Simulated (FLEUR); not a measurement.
**TiRu: 7 runs along one coordinate**

System: TiRu (Pm-3m, 2 atoms in the cell).
Method: Kohn-Sham DFT of a periodic cell, PBE, all-electron, no spin polarisation (FLEUR MaX-R8.1 (later development tree)).

The 7 runs differ only in the geometry, by an even scaling of the cell at fixed fractional positions. The structure derives from an entry of the Crystallography Open Database.

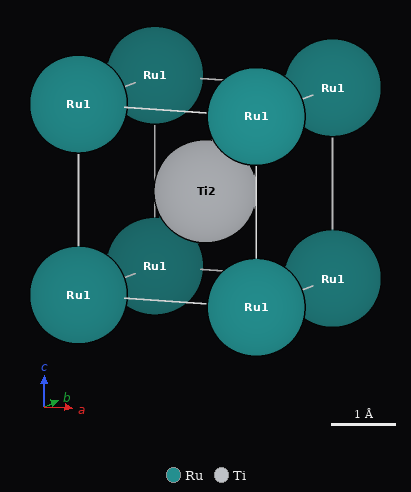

Figure 1. The structure of run 4 (spheres-only view of the cell of the calculation, seen slightly off an axis; atoms are numbered from 1 in the order of the input).

### Input of run 4
```
<?xml version="1.0" encoding="UTF-8" standalone="no"?>
<fleurInput fleurInputVersion="0.39">
   <comment>
      TiRu                                                                                                
   </comment>
   <calculationSetup>
      <cutoffs Kmax="4.73" Gmax="14.7" GmaxXC="14.7" numbands="0"/>
      <scfLoop itmax="60" minDistance="0.00001" maxIterBroyd="15" imix="Anderson" alpha="0.05" precondParam="0.0" spinf="2.0" sdNocoIR="T"/>
      <coreElectrons ctail="T" frcor="F" kcrel="0" coretail_lmax="0"/>
      <xcFunctional name="pbe" relativisticCorrections="F"/>
      <magnetism jspins="1"/>
      <soc l_soc="F" theta="0.0" phi="0.0" spav="F"/>
      <expertModes spex="0" secvar="F"/>
      <geometryOptimization l_f="T" forcealpha="1.0" forcemix="BFGS" epsdisp="0.0005" epsforce="0.0002"/>
      <ldaU l_linMix="F" mixParam="0.05" spinf="1.0"/>
   </calculationSetup>
   <cell>
      <bzIntegration valenceElectrons="28.0" mode="hist" fermiSmearingEnergy="0.00183747">
         <kPointListSelection listName="default-1"/>
         <!-- k-points included here -->
         <xi:include xmlns:xi="http://www.w3.org/2001/XInclude" href="kpts.xml"> </xi:include>
      </bzIntegration>
      <!-- symmetry operations included here -->
      <xi:include xmlns:xi="http://www.w3.org/2001/XInclude" href="sym.xml"> </xi:include>
      <bulkLattice scale="1.0">
         <bravaisMatrix>
            <row-1>    5.7957900241482001     0.0000000000000000     0.0000000000000000</row-1>
            <row-2>    0.0000000000000000     5.7957900241482001     0.0000000000000000</row-2>
            <row-3>    0.0000000000000000     0.0000000000000000     5.7957900241482001</row-3>
         </bravaisMatrix>
      </bulkLattice>
   </cell>
   <atomSpecies>
      <species name="Ruthenium (Ru)" element="Ru" atomicNumber="44">
         <mtSphere radius="2.44" gridPoints="829" logIncrement="0.015"/>
         <atomicCutoffs lmax="10" lnonsphr="8"/>
         <electronConfig flipSpins="F">
            <coreConfig>(1s1/2) (2s1/2) (2p1/2) (2p3/2) (3s1/2) (3p1/2) (3p3/2) (3d3/2) (3d5/2)</coreConfig>
            <valenceConfig>(4s1/2) (4p1/2) (4p3/2) (5s1/2) (4d3/2) (4d5/2)</valenceConfig>
            <stateOccupation state="(5s1/2)" spinUp="0.500000" spinDown="0.500000"/>
            <stateOccupation state="(4d3/2)" spinUp="1.400000" spinDown="1.400000"/>
            <stateOccupation state="(4d5/2)" spinUp="2.100000" spinDown="2.100000"/>
         </electronConfig>
         <energyParameters s="5" p="5" d="4" f="4"/>
         <lo type="SCLO" l="0" n="4" eDeriv="0"/>
         <lo type="SCLO" l="1" n="4" eDeriv="0"/>
         <lo type="SCLO" l="1" n="4" eDeriv="1"/>
         <lo type="SCLO" l="2" n="4" eDeriv="2"/>
         <lo type="SCLO" l="3" n="4" eDeriv="2"/>
      </species>
      <species name="Titanium (Ti)" element="Ti" atomicNumber="22">
         <mtSphere radius="2.07" gridPoints="707" logIncrement="0.017"/>
         <atomicCutoffs lmax="9" lnonsphr="7"/>
         <electronConfig flipSpins="F">
            <coreConfig>(1s1/2) (2s1/2) (2p1/2) (2p3/2)</coreConfig>
            <valenceConfig>(3s1/2) (3p1/2) (3p3/2) (4s1/2) (3d3/2) (3d5/2)</valenceConfig>
            <stateOccupation state="(3d3/2)" spinUp="0.400000" spinDown="0.400000"/>
            <stateOccupation state="(3d5/2)" spinUp="0.600000" spinDown="0.600000"/>
         </electronConfig>
         <energyParameters s="4" p="4" d="3" f="4"/>
         <lo type="SCLO" l="0" n="3" eDeriv="0"/>
         <lo type="SCLO" l="1" n="3" eDeriv="0"/>
         <lo type="SCLO" l="1" n="3" eDeriv="1"/>
         <lo type="SCLO" l="2" n="3" eDeriv="2"/>
         <lo type="SCLO" l="3" n="4" eDeriv="2"/>
      </species>
   </atomSpecies>
   <atomGroups>
      <atomGroup species="Ruthenium (Ru)">
         <relPos label="                   1">.0000000000 .0000000000 .0000000000</relPos>
         <force calculate="T" relaxXYZ="TTT"/>
      </atomGroup>
      <atomGroup species="Titanium (Ti)">
         <relPos label="                   2">1.000/2.000 1.000/2.000 1.000/2.000</relPos>
         <force calculate="T" relaxXYZ="TTT"/>
      </atomGroup>
   </atomGroups>
   <output dos="F" band="F" slice="F">
      <checks vchk="F" cdinf="F"/>
      <bandDOS minEnergy="-.5*Htr" maxEnergy="0.5*Htr" sigma="0.015" storeEVData="T"/>
      <vacuumDOS vacdos="F" integ="F" star="F" nstars="0" locx1="0.0" locy1="0.0" locx2="0.0" locy2="0.0" nstm="0" tworkf="0.0"/>
      <unfoldingBand unfoldBand="F" supercellX="1" supercellY="1" supercellZ="1"/>
      <plotting iplot="0" polar="F">
         <plot TwoD="T" vec1="  1.0  0.0  0.0" vec2="  0.0  1.0  0.0" vec3="  0.0  0.0  1.0" zero="  0.0  0.0  0.0" file="plot"/>
      </plotting>
      <chargeDensitySlicing numkpt="0" minEigenval="0.0" maxEigenval="0.0" nnne="0" pallst="F"/>
      <specialOutput eonly="F"/>
      <moessbauerParams electricFieldGradient="T" isomerShift="T" coreHyperfine="T" valenceHyperfine="T"/>
      <magneticCircularDichroism mcd="F" energyLo="-10.0" energyUp="0.0"/>
   </output>
  <!-- We include the file relax.xml here to enable relaxations (see documentation) -->
  <xi:include xmlns:xi="http://www.w3.org/2001/XInclude" href="relax.xml"> <xi:fallback/> </xi:include>
</fleurInput>
```

Command:
```bash
inpgen -f crystal.txt -profile fastHighL; fleur_MPI
```

Lattice vectors (Å) and fractional positions of run 4:
```
   3.067000    0.000000    0.000000
   0.000000    3.067000    0.000000
   0.000000    0.000000    3.067000
Ru  0.000000  0.000000  0.000000
Ti  0.500000  0.500000  0.500000
```

Run 6 has the same physical settings and fractional positions; its lattice vectors (Å) are:
```
   3.107360    0.000000    0.000000
   0.000000    3.107360    0.000000
   0.000000    0.000000    3.107360
```

### Results, with one run withheld

| run | volume per atom (Å³) | free energy per atom, from the lowest run given (meV) |
| --- | --- | --- |
| 1 | 13.559 | 60.42 |
| 2 | 13.848 | 30.99 |
| 3 | 14.136 | 11.77 |
| 4 | 14.425 | 1.74 |
| 5 | 14.713 | 0.00 |
| 6 | 15.002 | ? |
| 7 | 15.290 | 18.08 |

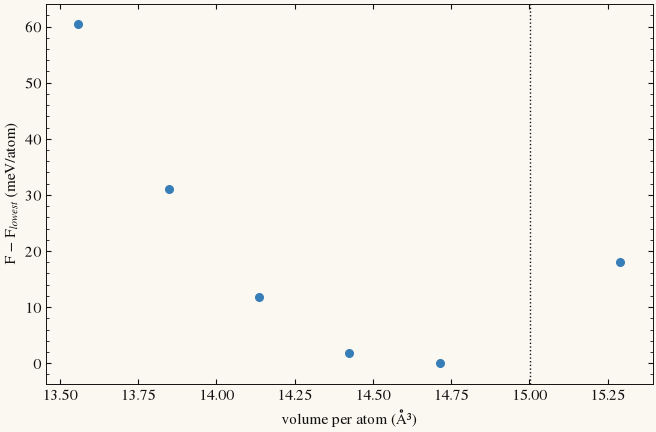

Figure 2. Free energy per atom of the runs given; the dotted line marks run 6.

Fit the runs given and predict run 6.

A cubic polynomial in V^(−2/3) (the Birch–Murnaghan form), fitted to the 6 runs given, misses them by at most 0.02 meV per atom. With x = V^(−2/3) − 0.16966 Å⁻², it reads F = 4.7084 + 3996.7 x + 7.9872e+05 x² + 6.483e+05 x³ (meV per atom). At run 6 it gives 5.69 meV per atom, and the run itself gives 5.70. The fit has its minimum at 14.633 Å³ per atom, where V d²F/dV² gives 216 GPa: the bulk modulus at this level, since symmetry fixes the shape and the positions.

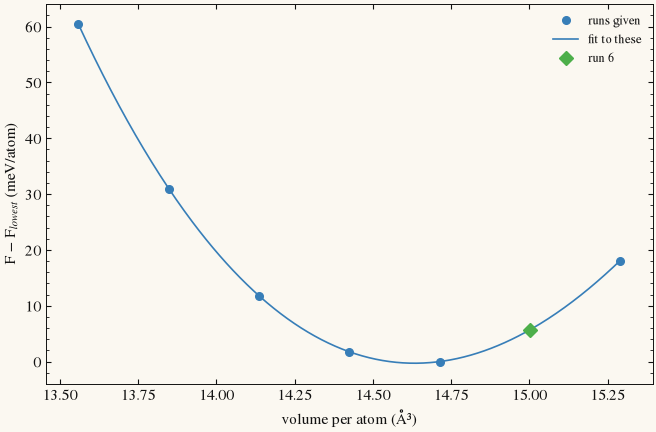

Figure 3. The fit and the withheld run.

### Output (run 6)
```
Welcome to FLEUR        (www.flapw.de)
      MaX-Release 8.1          (www.max-centre.eu)

 ========== k-point set info ==========
 Selected k-point list: default-1
 k-point list type: mesh
 9 x 9 x 9
 Number of k points: 35

 ------------Calculation Setup---------------------------
 Number of MPI-tasks      :            1
 Number of PE/node        :            1
 Number of OMP-threads    :            1
 Most efficient MPI parallelization for:
           1           5           7          35
 Additional eigenvalue parallelization possible
 Number of basis functions:          442
 Approximate size of matrices (H+S) per k-point:         0.003 GB
 --------------------------------------------------------

 Iteration:     1   Distance:      21.15363128 me/bohr^3

 Iteration:     2   Distance:      16.01316819 me/bohr^3

 Iteration:     3   Distance:      10.42690636 me/bohr^3

 Iteration:     4   Distance:       5.32503041 me/bohr^3

 Iteration:     5   Distance:       5.08464518 me/bohr^3

 Iteration:     6   Distance:       4.22184782 me/bohr^3

 Iteration:     7   Distance:       1.22036549 me/bohr^3

 Iteration:     8   Distance:       0.98584438 me/bohr^3

 Iteration:     9   Distance:       0.36227339 me/bohr^3

 Iteration:    10   Distance:       0.28415403 me/bohr^3

 Iteration:    11   Distance:       0.08172508 me/bohr^3

 Iteration:    12   Distance:       0.01391166 me/bohr^3

 Iteration:    13   Distance:       0.00362734 me/bohr^3

 Iteration:    14   Distance:       0.00018474 me/bohr^3

 Iteration:    15   Distance:       0.00041541 me/bohr^3

 Iteration:    16   Distance:       0.00024640 me/bohr^3

 Iteration:    17   Distance:       0.00015861 me/bohr^3

 Iteration:    18   Distance:       0.00005605 me/bohr^3

 Iteration:    19   Distance:       0.00000884 me/bohr^3

 ********************************************************************
 Run finished successfully
 Stop message:
   all done
 ********************************************************************
```

Wall times with 2 atoms in the input: PBE equation of state (6 runs), 38 to 41 s each; PBE single point, 59 s. They ran on one thread of Arm Neoverse V2. This isn't a like-for-like benchmark. The hosts were shared, so the times are rough.
